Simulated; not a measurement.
**Run report: Ga8N8O, nudged elastic band**

System: Ga8N8O (slab, 17 atoms in the cell).
Method: DFT PBE-D3(BJ), scalar-relativistic, plane waves, PAW, PAW set soft_1.

The structure derives from an entry of the Crystallography Open Database. The input holds or restrains some coordinates. It belongs to a series of runs on one base structure; here: band between the two ends.

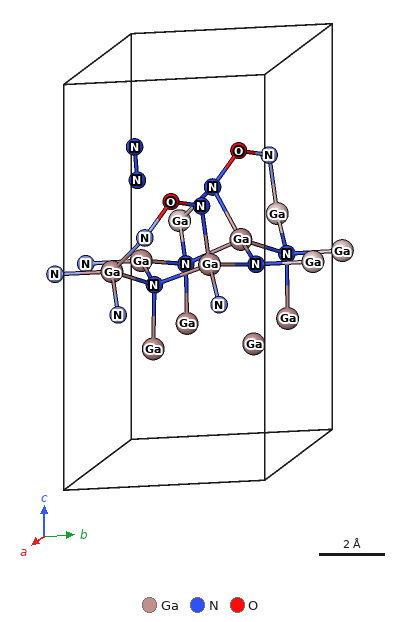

**Figure 1.** The starting structure (ball-and-stick view of the cell of the calculation, with the vacuum cut short, seen slightly off an axis; neighbours outside the cell are drawn fainter).

## The input
```yaml
crystal:
  lattice:
    - [6.36, 0.0, 0.0]
    - [-3.18, 5.507922, 0.0]
    - [0.0, 0.0, 16.52025]
  atoms:
    - { symbol: Ga, position: [0.1666667, 0.3333333, 0.0605318] }
    - { symbol: Ga, position: [0.33697418, 0.16302943, 0.20339865] }
    - { symbol: "N", position: [0.17110226, 0.32889186, 0.17705458] }
    - { symbol: "N", position: [0.3512916, 0.1484635, 0.36178064] }
    - { symbol: Ga, position: [0.1666667, 0.8333333, 0.0605318] }
    - { symbol: Ga, position: [0.3101411, 0.64930127, 0.23245758] }
    - { symbol: "N", position: [0.15837342, 0.82688859, 0.18603932] }
    - { symbol: "N", position: [0.07181256, 0.42816617, 0.31541632] }
    - { symbol: Ga, position: [0.6666667, 0.3333333, 0.0605318] }
    - { symbol: Ga, position: [0.85068843, 0.18984125, 0.23245142] }
    - { symbol: "N", position: [0.67311388, 0.34162122, 0.18603835] }
    - { symbol: "N", position: [0.36167191, 0.13790103, 0.42811133] }
    - { symbol: Ga, position: [0.6666667, 0.8333333, 0.0605318], spin: 0.06 }
    - { symbol: Ga, position: [0.83096628, 0.66903877, 0.2350305] }
    - { symbol: "N", position: [0.65800607, 0.84197602, 0.21479994] }
    - { symbol: "N", position: [0.86107741, 0.63889916, 0.35267062], spin: 0.2 }
    - { symbol: O, position: [-0.02545755, 0.52541, 0.37489919], spin: 0.1 }
magnetization:
  spin_polarized: true
basis:
  ecutwfc: 420.0
kpoints:
  mp_grid: { grid: [3, 3, 1] }
hamiltonian:
  xc: pbe
  dispersion: d3bj
  pseudopotentials: { kind: paw, paw: { folder: soft_1 } }
scf:
  occupations: { method: gaussian, width: 0.05 }
  lower_state_search: "off"
neb:
  images: 5
  f_tol: 0.05
  initial_path: idpp
  max_iterations: 24
  constraints: [{ sites: [0, 4, 8, 12] }]
  final_atoms:
    - { symbol: Ga, position: [0.1666667, 0.3333333, 0.0605318] }
    - { symbol: Ga, position: [0.31014108, 0.14930123, 0.23245758] }
    - { symbol: "N", position: [0.1583734, 0.32688855, 0.18603932] }
    - { symbol: "N", position: [0.07181254, -0.07183387, 0.31541632] }
    - { symbol: Ga, position: [0.1666667, 0.8333333, 0.0605318] }
    - { symbol: Ga, position: [0.33697416, 0.66302939, 0.20339865] }
    - { symbol: "N", position: [0.17110224, 0.82889182, 0.17705458] }
    - { symbol: "N", position: [-0.13892261, 0.13889912, 0.35267062] }
    - { symbol: Ga, position: [0.6666667, 0.3333333, 0.0605318] }
    - { symbol: Ga, position: [0.83096626, 0.16903873, 0.2350305] }
    - { symbol: "N", position: [0.65800605, 0.34197598, 0.21479994] }
    - { symbol: "N", position: [0.07181254, -0.07183387, 0.31541632] }
    - { symbol: Ga, position: [0.6666667, 0.8333333, 0.0605318] }
    - { symbol: Ga, position: [0.85068841, 0.68984121, 0.23245142] }
    - { symbol: "N", position: [0.67311386, 0.84162118, 0.18603835] }
    - { symbol: "N", position: [1.07181254, 0.92816613, 0.31541632] }
    - { symbol: O, position: [-0.02545757, 1.02540996, 0.37489919] }
  order_check: false
```

Run as:
```bash
dft run input.yaml --threads 4 --pin off --max-ram 10240MiB --backend cpu --events-out ev --progress --plain --runs-dir out
```

## Log
```
Error: invalid value for `neb.final_atoms`: atoms 3 and 11 coincide, 0.00e0 Å apart — within crystal.symmetry.tolerance (1e-5 of a cell vector) on every axis, the bar that crystal.atoms meet: set the two apart
```

## Outcome

```csv
quantity,value
outcome,refused by the program
hardware,"4 threads of AMD EPYC (Zen 3), 32 GiB of memory available, shared host"
```

## Diagnosis

The program refused the input: “invalid value for `neb.final_atoms`: atoms 3 and 11 coincide, 0.00e0 Å apart — within crystal.symmetry.tolerance (1e-5 of a cell vector) on every axis, the bar that crystal.atoms meet: set the two apart”

The PBE-D3(BJ) path search behind this (17 atoms in its input) lasted 0.05 s of wall time on 4 threads of AMD EPYC 7R43 (Zen 3). The machine was shared with other jobs. The program was a development build.
